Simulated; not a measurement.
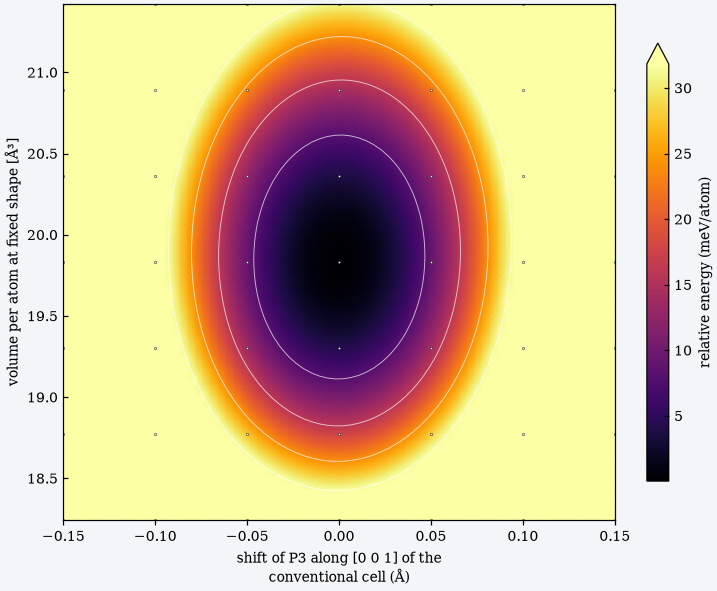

AlGaP₂ (P-4m2, No. 115; 4 atoms in the cell). The energy is mapped over a free internal coordinate and the cell. First axis: shift of P3 along [0 0 1] of the conventional cell, Cartesian (0 0 1), its symmetry partners moved as symmetry demands (measured in the relaxed cell). Second axis: volume per atom at fixed shape. Nothing is relaxed (all other coordinates fixed). Grid: 7 × 7 points. Points are written as (first, second). Energies are in meV/atom, from the lowest grid point. Method: DFT LDA, scalar-relativistic, plane waves, PAW. Settings: cutoff 420 eV, k-mesh 8×8×6 in the order of the run's cell vectors, gaussian smearing 0.05 eV, no spin polarisation.

Drawn: a smooth colour map with a few white contour lines, dots at the grid points, one colour for all values above the top of the scale. Between grid points the surface is interpolated.

Q: Where is the minimum, and how stiff is the well along each coordinate?

A: The interpolated minimum is at the first coordinate ≈ 0.000 Å, volume per atom at fixed shape ≈ 19.83 Å³. The curvatures there are about 30 eV/Å² and 0.11 eV/(Å³)², with a cross term of about 0 eV/(Å·Å³) (per cell of 4 atoms). Round the minimum the two coordinates are nearly uncoupled.

PAW datasets: the set soft_1.

Time and hardware: the run behind this (4 atoms in its input) took 15 min of wall time on one thread of Arm Neoverse N1. The command was `dft run input.yaml --threads 1 --pin off --max-ram 2048MiB --backend cpu --events-out ev --progress --plain --runs-dir out`. The host was shared with other jobs. The program was a development build.
